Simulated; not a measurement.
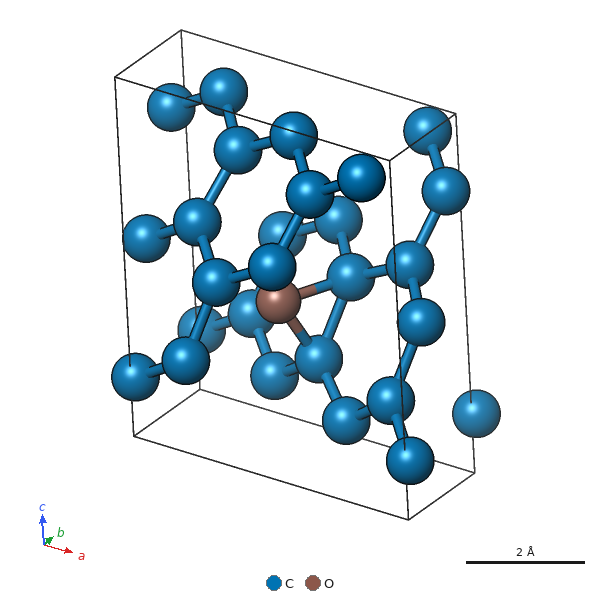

The figure gives a ball-and-stick picture of the atoms, viewed slightly off an axis. Atoms at the boundary of the supercell (the box) are drawn once for each face, edge or corner they touch. The host is C, in a cell of 18 sites, and the cell is neutral.

### Name the defect and give its surroundings.

An interstitial oxygen atom. It is bonded to two C in a bent arrangement at about 1.4 Å.

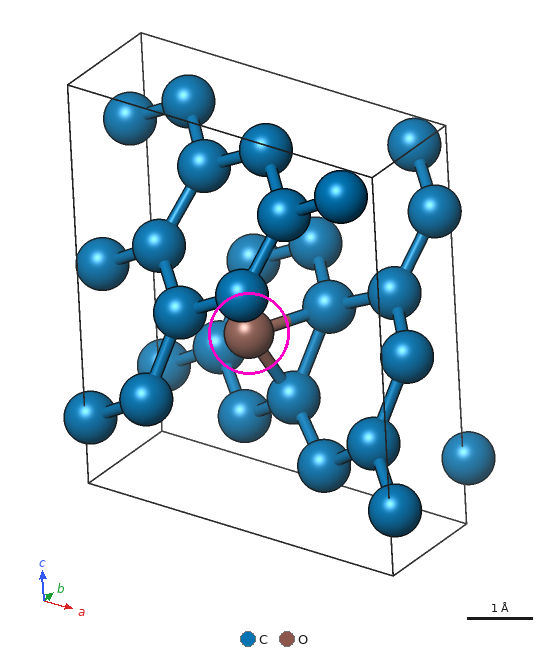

The same cell with a ring at the defect's site.

The atoms were relaxed in the host's cell with the program, DFT PBE+D3(BJ), scalar-relativistic, plane waves, PAW.

A run of the PBE+D3(BJ) relaxation behind this (19 atoms in its input) needed 2 min on 4 threads of AMD EPYC 7R43 (Zen 3), with a peak memory of 0.67 GiB. The machine was shared, so the time is rough. The program was a development build.
